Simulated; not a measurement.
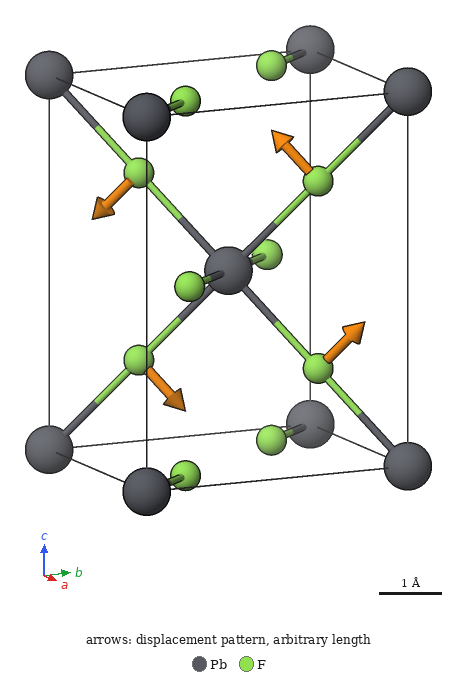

One vibrational mode of solid PbF4 at the zone centre of a doubled cell. The orange arrows give the relative displacements of the atoms. A ball-and-stick model of the cell of the calculation, seen slightly off an axis.

These are results of DFT PBEsol, scalar-relativistic, plane waves, PAW, not measurements. (plane-wave cutoff 420 eV; k-point mesh 6 × 6 × 6; occupations gaussian; smearing width 0.05 eV; no spin polarisation)

Frequencies are those without the non-analytic (LO–TO) term.

**Describe the mode and give its frequency.**

This is a non-degenerate mode at 41 cm⁻¹, the lowest level (the three translations aside). The Pb and F (4e) atoms stay at rest; atoms of one kind move against one another, with no net shift of their sublattice; the F–Pb bond lengths don't change to first order, so for these it is a bending, tilting or sliding motion. It changes sign from one half of the doubled cell to the other: it belongs to the zone boundary, q = (0, 0, 1/2) in the reciprocal vectors of the undoubled cell.

Cost: the PBEsol phonon run behind this took 4.3 min of wall time on 2 threads of Arm Neoverse V2, with a peak memory of 0.94 GiB. The command was `dft run input.yaml --threads 2 --pin off --max-ram 5120MiB --backend cpu --events-out ev --progress --plain --runs-dir out`. The host was shared, and the program was a development build.
